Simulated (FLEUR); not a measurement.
# Li$_{2}$S: 7 runs along one coordinate

System: Li$_{2}$S (3 atoms in the cell).
Method: Kohn-Sham DFT of a periodic cell, PBEsol, all-electron, no spin polarisation (FLEUR MaX-R8.1 (later development tree)).

The 7 runs differ only in the geometry, by an even scaling of the cell at fixed fractional positions. The structure derives from an entry of the Crystallography Open Database.

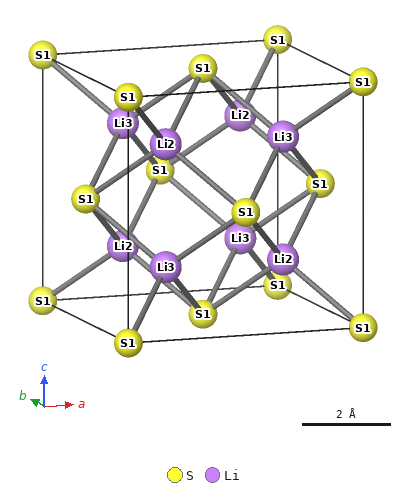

Figure 1. The structure of run 4 (ball-and-stick view of the cell 4 times as large as that of the calculation, set on its symmetry axes, seen slightly off an axis; atoms are numbered from 1 in the order of the input). An atom can appear more than once, as a periodic image.

### Input of run 4
```
<?xml version="1.0" encoding="UTF-8" standalone="no"?>
<fleurInput fleurInputVersion="0.39">
   <comment>
      Li2S                                                                                                
   </comment>
   <calculationSetup>
      <cutoffs Kmax="4.38" Gmax="13.6" GmaxXC="13.6" numbands="0"/>
      <scfLoop itmax="60" minDistance="0.00001" maxIterBroyd="15" imix="Anderson" alpha="0.05" precondParam="0.0" spinf="2.0" sdNocoIR="T"/>
      <coreElectrons ctail="T" frcor="F" kcrel="0" coretail_lmax="0"/>
      <xcFunctional name="PBEs" relativisticCorrections="F"/>
      <magnetism jspins="1"/>
      <soc l_soc="F" theta="0.0" phi="0.0" spav="F"/>
      <expertModes spex="0" secvar="F"/>
      <geometryOptimization l_f="T" forcealpha="1.0" forcemix="BFGS" epsdisp="0.0005" epsforce="0.0002"/>
      <ldaU l_linMix="F" mixParam="0.05" spinf="1.0"/>
   </calculationSetup>
   <cell>
      <bzIntegration valenceElectrons="12.0" mode="hist" fermiSmearingEnergy="0.00183747">
         <kPointListSelection listName="default-1"/>
         <!-- k-points included here -->
         <xi:include xmlns:xi="http://www.w3.org/2001/XInclude" href="kpts.xml"> </xi:include>
      </bzIntegration>
      <!-- symmetry operations included here -->
      <xi:include xmlns:xi="http://www.w3.org/2001/XInclude" href="sym.xml"> </xi:include>
      <bulkLattice scale="1.0">
         <bravaisMatrix>
            <row-1>    0.0000000000000000     5.3753259614247000     5.3753259614247000</row-1>
            <row-2>    5.3753259614247000     0.0000000000000000     5.3753259614247000</row-2>
            <row-3>    5.3753259614247000     5.3753259614247000     0.0000000000000000</row-3>
         </bravaisMatrix>
      </bulkLattice>
   </cell>
   <atomSpecies>
      <species name="Sulfur (S)" element="S" atomicNumber="16">
         <mtSphere radius="2.24" gridPoints="763" logIncrement="0.015"/>
         <atomicCutoffs lmax="9" lnonsphr="9"/>
         <electronConfig flipSpins="F">
            <coreConfig>(1s1/2) (2s1/2) (2p1/2) (2p3/2)</coreConfig>
            <valenceConfig>(3s1/2) (3p1/2) (3p3/2)</valenceConfig>
            <stateOccupation state="(3p1/2)" spinUp="0.666667" spinDown="0.666667"/>
            <stateOccupation state="(3p3/2)" spinUp="1.333333" spinDown="1.333333"/>
         </electronConfig>
         <energyParameters s="3" p="3" d="3" f="4"/>
         <lo type="SCLO" l="0" n="3" eDeriv="2"/>
         <lo type="SCLO" l="1" n="3" eDeriv="2"/>
         <lo type="SCLO" l="2" n="3" eDeriv="2"/>
         <lo type="SCLO" l="3" n="4" eDeriv="2"/>
      </species>
      <species name="Lithium (Li)" element="Li" atomicNumber="3">
         <mtSphere radius="1.94" gridPoints="661" logIncrement="0.015"/>
         <atomicCutoffs lmax="8" lnonsphr="8"/>
         <electronConfig flipSpins="F">
            <coreConfig></coreConfig>
            <valenceConfig>(1s1/2) (2s1/2)</valenceConfig>
            <stateOccupation state="(2s1/2)" spinUp="0.500000" spinDown="0.500000"/>
         </electronConfig>
         <energyParameters s="2" p="2" d="3" f="4"/>
         <lo type="SCLO" l="0" n="1" eDeriv="0"/>
         <lo type="SCLO" l="1" n="2" eDeriv="2"/>
         <lo type="SCLO" l="2" n="3" eDeriv="2"/>
      </species>
   </atomSpecies>
   <atomGroups>
      <atomGroup species="Sulfur (S)">
         <relPos label="                   1">.0000000000 .0000000000 .0000000000</relPos>
         <force calculate="T" relaxXYZ="TTT"/>
      </atomGroup>
      <atomGroup species="Lithium (Li)">
         <relPos label="                   2">-1.000/4.000 -1.000/4.000 -1.000/4.000</relPos>
         <relPos label="                   3">1.000/4.000 1.000/4.000 1.000/4.000</relPos>
         <force calculate="T" relaxXYZ="TTT"/>
      </atomGroup>
   </atomGroups>
   <output dos="F" band="F" slice="F">
      <checks vchk="F" cdinf="F"/>
      <bandDOS minEnergy="-.5*Htr" maxEnergy="0.5*Htr" sigma="0.015" storeEVData="T"/>
      <vacuumDOS vacdos="F" integ="F" star="F" nstars="0" locx1="0.0" locy1="0.0" locx2="0.0" locy2="0.0" nstm="0" tworkf="0.0"/>
      <unfoldingBand unfoldBand="F" supercellX="1" supercellY="1" supercellZ="1"/>
      <plotting iplot="0" polar="F">
         <plot TwoD="T" vec1="  1.0  0.0  0.0" vec2="  0.0  1.0  0.0" vec3="  0.0  0.0  1.0" zero="  0.0  0.0  0.0" file="plot"/>
      </plotting>
      <chargeDensitySlicing numkpt="0" minEigenval="0.0" maxEigenval="0.0" nnne="0" pallst="F"/>
      <specialOutput eonly="F"/>
      <moessbauerParams electricFieldGradient="T" isomerShift="T" coreHyperfine="T" valenceHyperfine="T"/>
      <magneticCircularDichroism mcd="F" energyLo="-10.0" energyUp="0.0"/>
   </output>
  <!-- We include the file relax.xml here to enable relaxations (see documentation) -->
  <xi:include xmlns:xi="http://www.w3.org/2001/XInclude" href="relax.xml"> <xi:fallback/> </xi:include>
</fleurInput>
```

Command:
```bash
inpgen -f crystal.txt -profile fastHighL; mpirun -n 4 fleur_MPI -pe_per_kpt 1
```

Run 5 has the same physical settings and fractional positions; its lattice vectors (Å) are:
```
   0.000000    2.863338    2.863338
   2.863338    0.000000    2.863338
   2.863338    2.863338    0.000000
```

### Results, with one run withheld

```csv
run,volume per atom (Å³),"free energy per atom, from the lowest run given (meV)",gap on the mesh (eV)
1,14.423,3.79,3.17
2,14.730,0.98,3.19
3,15.037,0.00,3.20
4,15.344,0.68,3.22
5,15.650,?,?
6,15.957,6.39,3.24
7,16.264,11.16,3.25
```

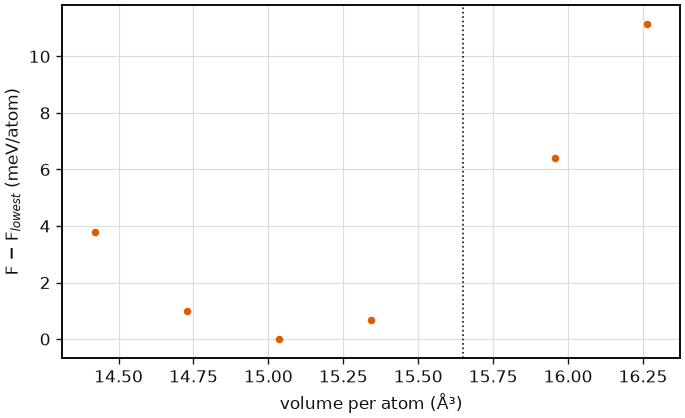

Figure 2. Free energy per atom of the runs given; the dotted line marks run 5.

Fit the runs given and predict run 5.

A cubic polynomial in V^(−2/3) (the Birch–Murnaghan form), fitted to the 6 runs given, misses them by under 0.01 meV per atom. With x = V^(−2/3) − 0.16247 Å⁻², it reads F = 0.37344 − 500.29 x + 1.6588e+05 x² − 63322 x³ (meV per atom). At run 5 it gives 2.85 meV per atom, and the run itself gives 2.85. The fit has its minimum at 15.060 Å³ per atom, where V d²F/dV² gives 42.1 GPa: the bulk modulus at this level, since symmetry fixes the shape and the positions. The gap on the mesh goes, without turning, from 3.17 eV in run 1 to 3.25 eV in run 7; run 5 has 3.23 eV. These are gaps of this functional on this mesh, which can miss the band edges; they aren't the measured gap.

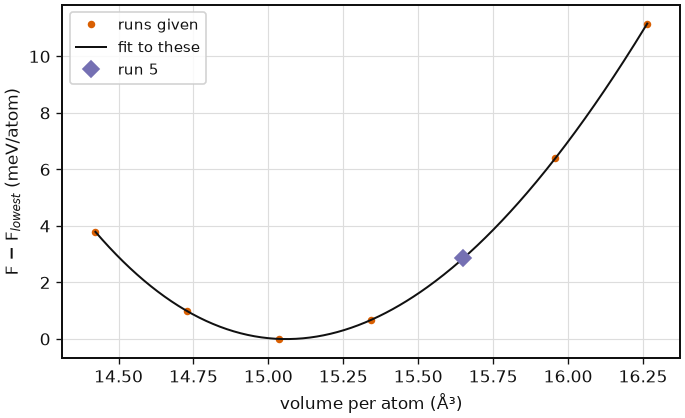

Figure 3. The fit and the withheld run.

### End of the output (run 5)
```
[...]

 Iteration:     7   Distance:       0.05125445 me/bohr^3
Nuclear radius smaller than smallest radial mesh point for atom type 2 -- skipping its core isomer shift
Nuclear radius smaller than smallest radial mesh point for atom type 2 -- skipping its isomer shift

 Iteration:     8   Distance:       0.00628325 me/bohr^3
Nuclear radius smaller than smallest radial mesh point for atom type 2 -- skipping its core isomer shift
Nuclear radius smaller than smallest radial mesh point for atom type 2 -- skipping its isomer shift

 Iteration:     9   Distance:       0.00505547 me/bohr^3
Nuclear radius smaller than smallest radial mesh point for atom type 2 -- skipping its core isomer shift
Nuclear radius smaller than smallest radial mesh point for atom type 2 -- skipping its isomer shift

 Iteration:    10   Distance:       0.00080206 me/bohr^3
Nuclear radius smaller than smallest radial mesh point for atom type 2 -- skipping its core isomer shift
Nuclear radius smaller than smallest radial mesh point for atom type 2 -- skipping its isomer shift

 Iteration:    11   Distance:       0.00087606 me/bohr^3
Nuclear radius smaller than smallest radial mesh point for atom type 2 -- skipping its core isomer shift
Nuclear radius smaller than smallest radial mesh point for atom type 2 -- skipping its isomer shift

 Iteration:    12   Distance:       0.00002549 me/bohr^3
Nuclear radius smaller than smallest radial mesh point for atom type 2 -- skipping its core isomer shift
Nuclear radius smaller than smallest radial mesh point for atom type 2 -- skipping its isomer shift

 Iteration:    13   Distance:       0.00001826 me/bohr^3
Nuclear radius smaller than smallest radial mesh point for atom type 2 -- skipping its core isomer shift
Nuclear radius smaller than smallest radial mesh point for atom type 2 -- skipping its isomer shift

 Iteration:    14   Distance:       0.00000086 me/bohr^3

 ********************************************************************
 Run finished successfully
 Stop message:
   all done
 ********************************************************************
```

Wall time of the runs with 3 atoms in the input: PBEsol equation of state (6 runs), 13 to 15 s each; PBEsol single point, 17 s. They ran on 4 MPI ranks of Arm Neoverse V2. Each time covers all that its run computed. The hosts were shared, so the times are rough.
